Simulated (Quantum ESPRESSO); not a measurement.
# Energy of Pt along an even scaling of the cell

System: Pt (2 atoms in the cell).
Method: Kohn-Sham DFT of a periodic cell, LDA, GBRV 1.5 LDA, no spin polarisation (Quantum ESPRESSO 7.5).

The 7 runs differ only in the geometry, by an even scaling of the cell at fixed fractional positions. The structure derives from a Materials Project entry.

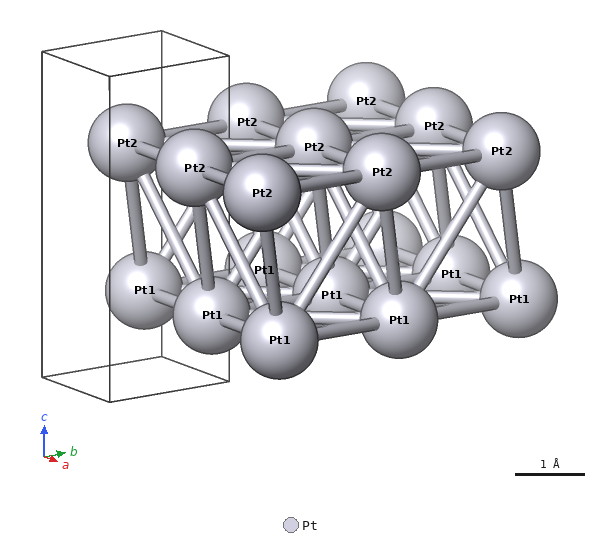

Figure 1. The structure of run 4 (ball-and-stick view of the cell of the calculation, repeated 3 × 3 × 1, seen slightly off an axis; atoms are numbered from 1 in the order of the input). An atom can appear more than once, as a periodic image.

### Input of run 4
```
&CONTROL
  calculation = 'scf'
  prefix = 'pwscf'
  outdir = './tmp'
  pseudo_dir = './pseudo'
  tprnfor = .true.
  tstress = .true.
  disk_io = 'nowf'
/
&SYSTEM
  ibrav = 0
  nat = 2
  ntyp = 1
  ecutwfc = 45
  ecutrho = 360
  nbnd = 24
  occupations = 'smearing'
  smearing = 'fd'
  degauss = 0.00367493
/
&ELECTRONS
  conv_thr = 4d-10
  electron_maxstep = 120
  mixing_beta = 0.5
/
ATOMIC_SPECIES
Pt   195.0840 pt_lda_v1.4.uspp.F.UPF
CELL_PARAMETERS angstrom
   2.7606656158    0.0000000000    0.0000000000
  -1.3803328079    2.3908065546    0.0000000000
   0.0000000000    0.0000000000    4.7921340000
ATOMIC_POSITIONS crystal
Pt     0.3333333333    0.6666666667    0.2500000000
Pt     0.6666666667    0.3333333333    0.7500000000
K_POINTS automatic
11 11 6 0 0 0
```

Command:
```bash
OMP_NUM_THREADS=1 mpirun -n 2 pw.x -nk 2 -in pw.in > pw.out
```

Run 6 differs from it as follows:
```diff
-   2.7606656158    0.0000000000    0.0000000000
-  -1.3803328079    2.3908065546    0.0000000000
-   0.0000000000    0.0000000000    4.7921340000
+   2.7969943295    0.0000000000    0.0000000000
+  -1.3984971647    2.4222681435    0.0000000000
+   0.0000000000    0.0000000000    4.8551956265
```

### Results, with one run withheld

```csv
run,volume per atom (Å³),"free energy per atom, from the lowest run given (meV)",pressure (GPa)
1,14.866,0.00,−0.78
2,15.182,6.33,−6.77
3,15.498,23.81,−12.00
4,15.815,50.95,−16.57
5,16.131,86.53,−20.52
6,16.447,?,?
7,16.763,178.63,−26.94
```

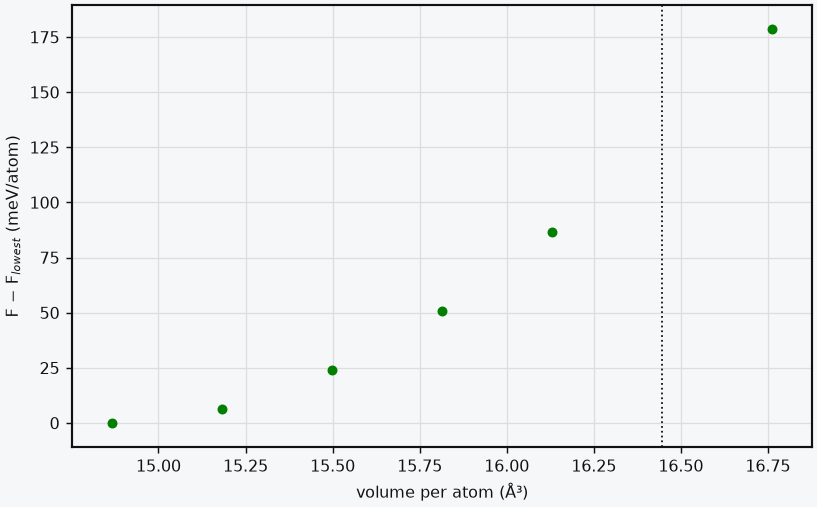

Figure 2. Free energy per atom of the runs given; the dotted line marks run 6.

Estimate the energy of run 6 from the others.

A cubic polynomial in V^(−2/3) (the Birch–Murnaghan form), fitted to the 6 runs given, misses them by at most 0.03 meV per atom. With x = V^(−2/3) − 0.15957 Å⁻², it reads F = 39.014 − 13096 x + 1.0702e+06 x² + 4.8167e+06 x³ (meV per atom). At run 6 it gives 129.40 meV per atom, and the run itself gives 129.38. The slope of the fit gives a pressure −dF/dV of −23.43 GPa there, and the run prints −23.97 GPa. The two needn't agree exactly: the fit is approximate, and the printed stress is taken on a finite basis. The fit has no minimum inside this range.

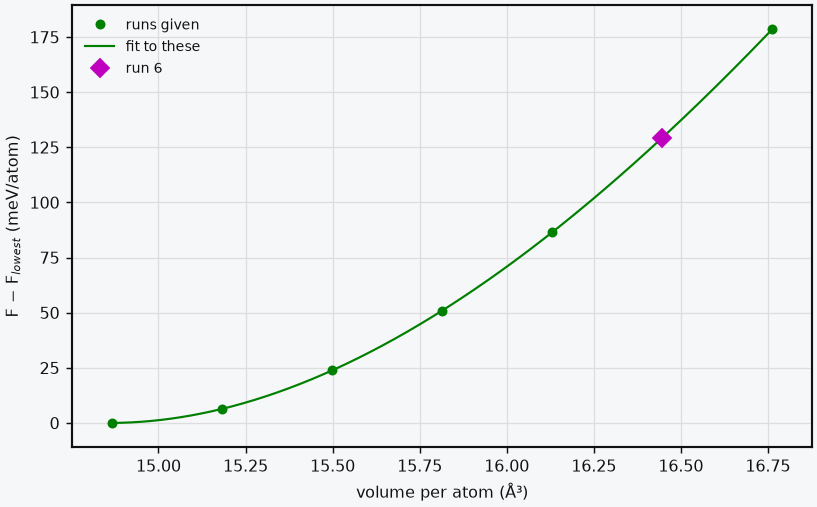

Figure 3. The fit and the withheld run.

### Some lines of the output (run 6)
```
[...]
     unit-cell volume          =     221.9817 (a.u.)^3
     number of k points=    64  Fermi-Dirac smearing, width (Ry)=  0.0037
     total energy              =    -421.13870174 Ry
     total energy              =    -421.57430091 Ry
     total energy              =    -421.58176952 Ry
     total energy              =    -421.58192965 Ry
     total energy              =    -421.58193815 Ry
     total energy              =    -421.58193825 Ry
     the Fermi energy is    19.6818 ev
!    total energy              =    -421.58193826 Ry
     The total energy is F=E-TS. E is the sum of the following terms:
     Computing stress (Cartesian axis) and pressure
          total   stress  (Ry/bohr**3)                   (kbar)     P=     -239.70
```

Notes on the run: negative rho. Spin–orbit coupling is left out, which matters for Pt.

Cost: 7 timed runs behind this (LDA single point; inputs of 2 atoms) took 11 to 13 s of wall time each (median 12 s), on 2 MPI ranks of Arm Neoverse V2. The hosts were shared with other jobs, which can slow a run.
